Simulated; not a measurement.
## Electronic structure of MgO$_{2}$ in real space

The calculation's input:

```
crystal:
  lattice:
    - [1.5830723976, 0.9139872749, 3.4467571555]
    - [-1.5830723976, 0.9139872749, 3.4467571555]
    - [0.0, -1.8279745499, 3.4467571555]
  atoms:
    - { symbol: Mg, position: [0.0, 0.0, 0.0] }
    - { symbol: O, position: [0.571214, 0.571214, 0.571214] }
    - { symbol: O, position: [0.428786, 0.428786, 0.428786] }
hamiltonian:
  xc: lda
  pseudopotentials: { kind: paw }
kpoints:
  mp_grid: { grid: [10, 10, 10] }
scf:
  occupations: { method: fermi_dirac, width: 0.05 }
output:
  forces: true
  stress: true
  eigenvalues: true
  write_density: true
  write_potential: true
  elf: true
  volumetric_format: npy
```

Run with:

```sh
dft run input.yaml --threads 2 --pin off --max-ram 5632MiB --backend cpu --events-out ev --progress --plain --runs-dir out
```

Below, planes, directions and counts refer to the conventional cell (a = 3.17 Å, b = 3.17 Å, c = 10.34 Å, α = 90.00°, β = 90.00°, γ = 120.00°).

Space group R-3m; a cell that goes back to a database of computed crystals (as listed there, or changed since), not necessarily the ambient phase; computed pressure about −5 GPa in this cell.

These are results of Kohn-Sham DFT of a periodic cell, LDA, built-in PAW, not measurements.

In a PAW calculation such maps are meaningful between the atoms, not at the nuclei.

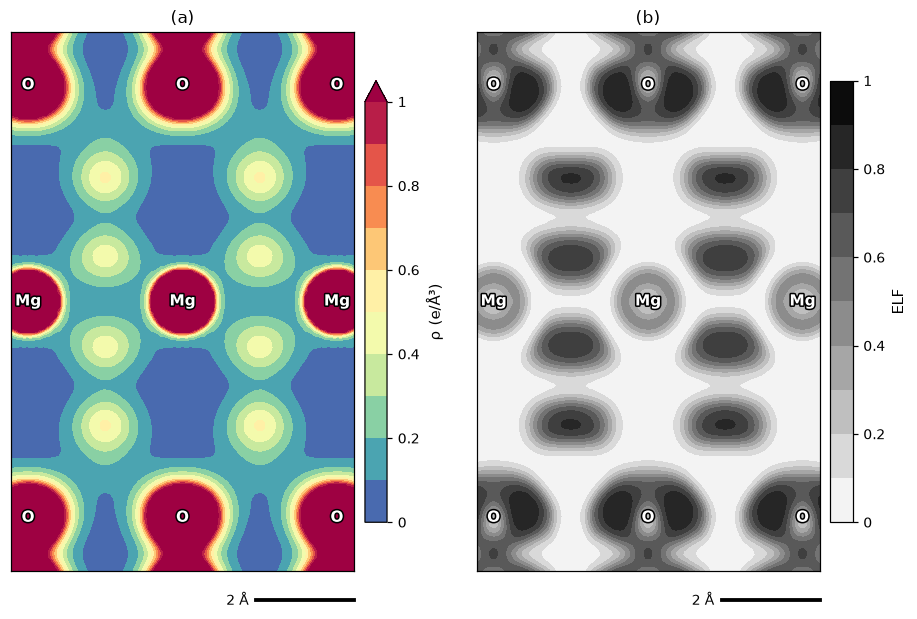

Figure 1. (a) valence electron density; (b) electron localisation function on the (010) plane of the conventional cell.

### Interpret the plot.

- The section cuts through Mg and O sites.
- Atoms just off the plane (Mg, 0.9 Å away and O, 0.9 Å away) can leave unmarked features too.
- Between the atoms the lowest density in this plane is 0.02 e/Å³.

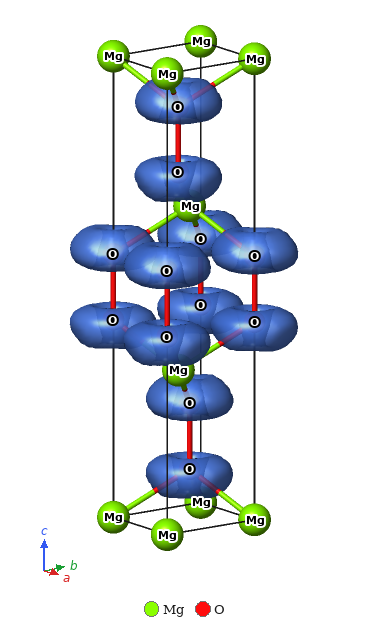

Figure 2. Isosurface of the ELF at 0.75 (blue), seen slightly off an axis. Only the valence region is drawn (cores and ρ < 0.01 e/Å³ removed). Sticks mark near contacts.

### What do the ELF domains correspond to?

The ELF exceeds this value in six regions wrapped around O (the valence shell of each), counted in one cell of 9 atoms. Any copies at cell faces, edges or corners count once. Along the contacts the grid gives the following. O–O (1.47 Å): the ELF peaks at about 0.70 between the atoms. Mg–O (2.08 Å): the ELF peaks at about 0.90 in the valence shell of O, 0.6 Å from its nucleus, and is about 0.35 at the midpoint: an ionic contact with no shared pair.

### Metal or insulator at this level of theory?

It is gapped, with a Kohn–Sham gap of 2.4 eV on the k-point mesh, an upper bound to the gap of this method.
